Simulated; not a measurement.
Input structure:

```xyz
15
Lattice="5.6738 0.0000 0.0000 -2.8369 4.9137 0.0000 0.0000 0.0000 6.6148" Properties=species:S:1:pos:R:3 pbc="T T T"
Ba    0.0000    0.0000    6.6146
Ti    0.0000    0.0000    3.3584
O     2.8369    3.2945    4.3460
O     4.2716    0.8096    4.3460
O     1.4022    0.8096    4.3460
Ba    2.8369    1.6379    2.2047
Ti    2.8369    1.6379    5.5633
O     2.8369    0.0188    6.5510
O     1.4347    2.4474    6.5510
O     4.2391    2.4474    6.5510
Ba    0.0000    3.2758    4.4097
Ti    0.0000    3.2758    1.1534
O     0.0000    1.6567    2.1411
O    -1.4022    4.0853    2.1411
O     1.4022    4.0853    2.1411
```

### Characterise the structure given above.

The stoichiometry is BaTiO3. The atoms follow space group R3m (No. 160); the Bravais lattice is rhombohedral (trigonal R). The cell has 15 atoms, namely 3 Ba, 3 Ti, 9 O. About every Ba there are twelve O in a cuboctahedral arrangement at 2.71 to 2.84 Å. Ti bonds to six O in a distorted octahedral arrangement at 1.90 to 2.06 Å. About every O there are four Ba and two Ti in a distorted octahedral arrangement (2.71 to 2.84 Å to Ba, 1.90 to 2.06 Å to Ti). The bonds build a three-dimensional framework.

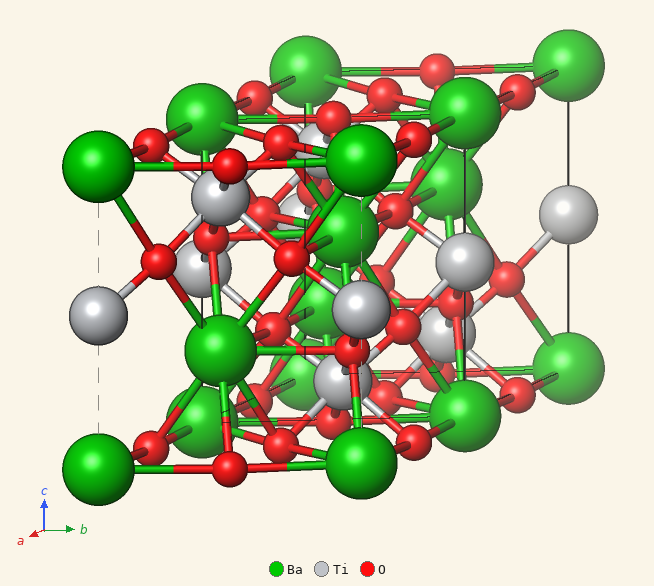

We look at a ball-and-stick model of the crystal slightly off an axis. A 2×1×1 array of cells is drawn; the conventional unit cell has the solid edges. Colours: barium green, titanium light grey, oxygen red.

The cell started as a structure as deposited in the Crystallography Open Database. The cell was then strained or its atoms displaced on purpose. It went into a calculation with the program.

At this level of theory the cell isn't at rest (compressed, at 10 GPa), so its distances can differ from those at equilibrium, the more so the softer the solid.

Time and hardware: the r2SCAN+U single point behind this (5 atoms in its input) took 7 s of wall time on 2 threads of Intel Xeon Platinum 8488C (Sapphire Rapids), with a peak memory of 0.53 GiB. Launch command: `dft run input.yaml --threads 2 --pin off --max-ram 5120MiB --backend cpu --events-out ev --progress --plain --runs-dir out`. The host was shared, so the time is rough. The program was a development build.
